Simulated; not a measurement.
The input:

```yaml
crystal:
  lattice:
    - [4.002394052, 0.0, 0.0]
    - [-2.001197026, 3.466174925, 0.0]
    - [0.0, 0.0, 6.577805]
  atoms:
    - { symbol: As, position: [0.6666666667, 0.3333333333, 0.875317] }
    - { symbol: As, position: [0.3333333333, 0.6666666667, 0.375317] }
    - { symbol: Al, position: [0.6666666667, 0.3333333333, 0.500683] }
    - { symbol: Al, position: [0.3333333333, 0.6666666667, 0.000683] }
hamiltonian:
  xc: lda
  pseudopotentials: { kind: paw }
kpoints:
  mp_grid: { grid: [8, 8, 4] }
  band_path:
    path:
      - [[0.0, 0.0, 0.0], [0.5, 0.0, 0.0], [0.3333333333, 0.3333333333, 0.0], [0.0, 0.0, 0.0], [0.0, 0.0, 0.5], [0.5, 0.0, 0.5], [0.3333333333, 0.3333333333, 0.5], [0.0, 0.0, 0.5]]
      - [[0.5, 0.0, 0.5], [0.5, 0.0, 0.0]]
      - [[0.3333333333, 0.3333333333, 0.0], [0.3333333333, 0.3333333333, 0.5]]
    npoints: 14
scf:
  occupations: { method: fermi_dirac, width: 0.05 }
  n_extra_bands: 10
output:
  forces: true
  stress: true
  eigenvalues: true
  fatbands: true
  write_density: true
  write_potential: true
  elf: true
  volumetric_format: npy
```

System: wurtzite AlAs, space group P6_3mc, 4 atoms in the cell.

LDA, built-in PAW, no spin polarisation, no spin-orbit coupling, 8×8×4 k mesh, 420 eV cutoff, Fermi-Dirac smearing of 0.05 eV.

What does the calculation give for the electronic structure? The path is Γ–M–K–Γ–A–L–H–A|L–M|K–H.

The bands leave a gap. The gap along this path is 1.61 eV, from the valence-band top at Γ to the conduction-band bottom between L and M; the smallest direct gap, at Γ, is only slightly larger at 1.67 eV. At M the lowest conduction band lies only 0.05 eV higher. Two bands meet at the valence-band top at Γ: it is doubly degenerate (spin aside). The next level lies only 0.12 eV lower. The top valence band spans 2.5 eV and the lowest conduction band 2.0 eV. The direct gaps are 3.52 eV at L, 2.97 eV at A and 1.67 eV at Γ.

Spin-orbit coupling is left out, which matters for As. The PAW data sets were made with another functional. LDA, GGA and most meta-GGA functionals understate gaps. The usual form of AlAs is zincblende.

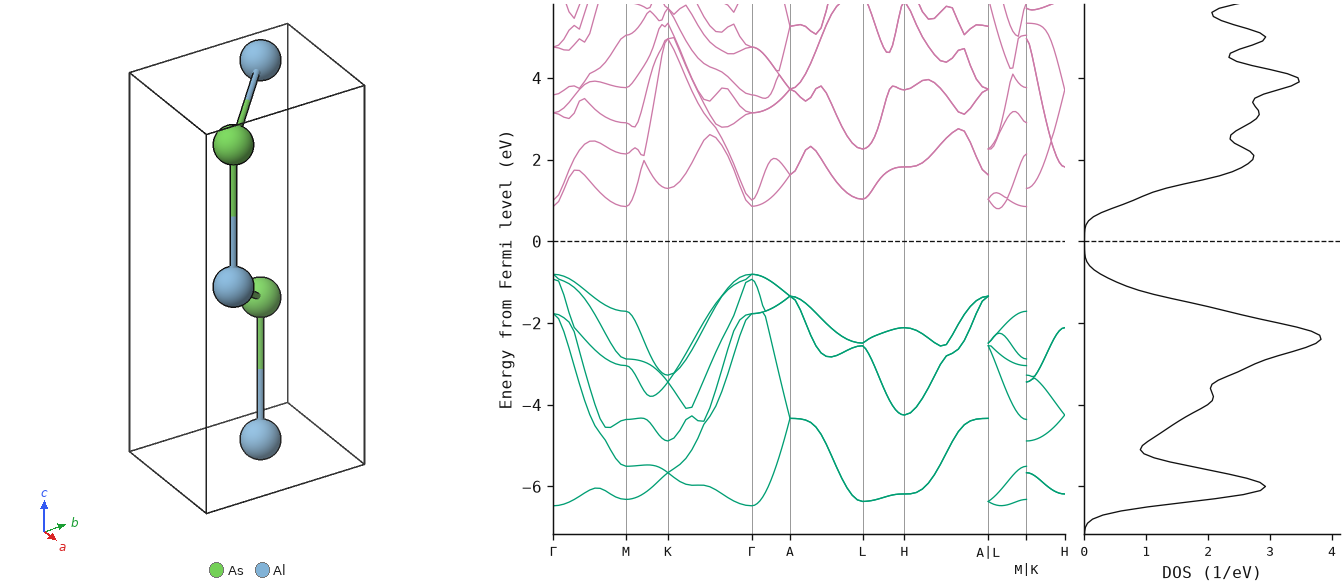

Band structure and density of states, beside the structure. Energies are counted from the Fermi level. The DOS curve is built from the levels of the k mesh with Gaussians 0.55 eV wide, which also blur the band edges; ripples of that width can come from the mesh.

A run of the LDA band structure behind this (4 atoms in its input) took 16 s of wall time on one thread of Intel Xeon at 2.3 GHz, with a peak memory of 0.45 GiB. Command: `dft run input.yaml --threads 1 --pin off --max-ram 3584MiB --backend cpu --events-out ev --progress --plain --runs-dir out`. The host was shared, so the time is rough. The program was a development build.
